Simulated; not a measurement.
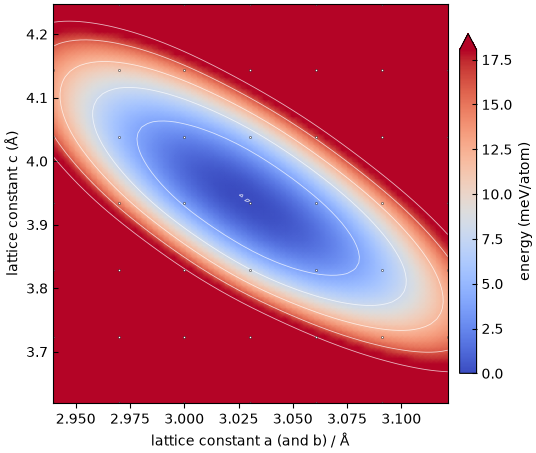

HgPt (P4/mmm, No. 123; 2 atoms in the cell). The energy is mapped over the lattice constants a and c of the conventional cell. Coordinates scanned: (1) lattice constant a (and b); (2) lattice constant c. Nothing is relaxed (symmetry fixes all fractional coordinates). Grid: 7 × 7 points. Energies: meV/atom, counted from the lowest grid point. These are results of DFT PBE, scalar-relativistic, plane waves, PAW, not measurements. Settings: cutoff 420 eV, k-mesh 14×14×12 in the order of the run's cell vectors, gaussian smearing 0.15 eV, no spin polarisation.

Drawn: a smooth colour map with a few white contour lines, dots at the grid points, one colour for all values above the top of the scale. Between grid points the surface is interpolated.

> Estimate the position of the minimum and the force constants in these coordinates.

The interpolated minimum is at lattice constant a (and b) ≈ 3.030 Å, lattice constant c ≈ 3.933 Å. The curvatures there are about 15 eV/Å² and 2.6 eV/Å², with a cross term of about 4.8 eV/Å² (per cell of 2 atoms). Round the minimum the valley is strongly tilted: raising lattice constant a (and b) shifts the best value of lattice constant c downwards (coupling k₁₂/√(k₁₁k₂₂) about 0.8).

Timing: the run behind this (2 atoms in its input) needed 13 min on one thread of Arm Neoverse N1. The command was `dft run input.yaml --threads 1 --pin off --max-ram 2048MiB --backend cpu --events-out ev --progress --plain --runs-dir out`. The host was shared, so the time is rough. The program was a development build.
